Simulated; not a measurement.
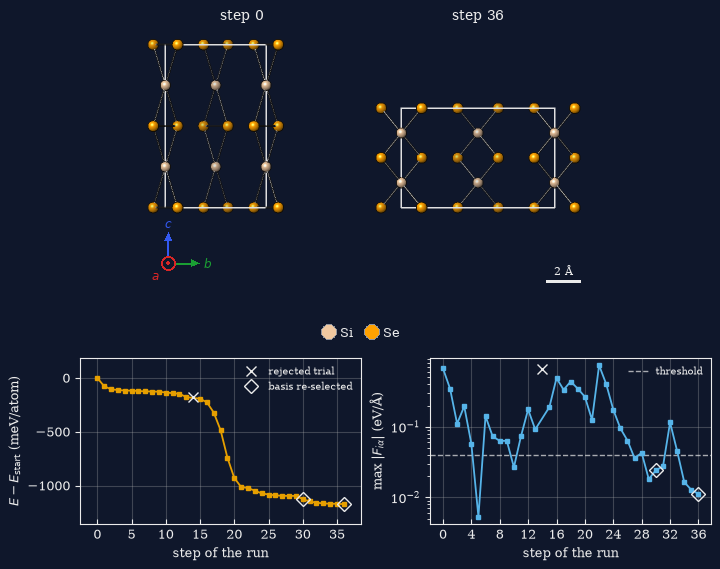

First and last geometry of a relaxation of crystalline SiSe2 (set up in Ibam) (coarse preliminary run), with the history of the run. The picture is a ball-and-stick view of the conventional cell (2 times the calculation's cell), seen along the a axis. Lengths and directions refer to the drawn axes.

Computed with DFT PBE, scalar-relativistic, plane waves, PAW. (plane-wave cutoff 420 eV; k-point mesh 4 × 4 × 4; occupations gaussian; smearing width 0.1 eV; no spin polarisation; cell and atoms relaxed; force threshold 0.04 eV/Å; at most 70 steps)

> What do the curves and the structures tell?

It converged. The largest moves relative to the cell, 0.31 Å, are those of Se atoms. Si stays in place. The volume changes by +24.3 %, with a 5.760 → 7.716 Å (+34.0 %), b 6.030 → 9.178 Å (+52.2 %), c 9.760 → 5.952 Å (−39.0 %). Some distances before and after: Si–Si 4.880 → 2.976 Å, Se–Se 3.065 → 4.775 Å, Se–Se 3.273 → 4.424 Å, Se–Se 2.747 → 3.509 Å. Among the angles between lasting bonds that change: Si–Se–Si 121.3° → 80.6°, Se–Si–Se 58.7° → 99.4°, Se–Si–Se 149.8° → 116.4°. The space group stays Ibam (No. 72). The energy falls by 1172 meV per atom in 33 accepted moves (36 points after the start). Largest force component: 0.67 eV/Å at the start, 0.011 eV/Å at the end. The pressure goes from −3.52 to 0.19 GPa. The line search rejected the trial step at point 14 of the run, counted from 0. The SCF was repeated twice at an unchanged geometry on a basis and grid sized afresh for the cell, which shifted the energy by 29.7 meV per atom at most.

The PBE cell relaxation behind this (6 atoms in its input) took 5.3 min of wall time on one thread of Intel Xeon Platinum 8375C (Ice Lake), with a peak memory of 0.56 GiB. Launch command: `dft run input.yaml --threads 1 --pin off --max-ram 2560MiB --backend cpu --events-out ev --progress --plain --runs-dir out`. The host was shared, and the program was a development build.
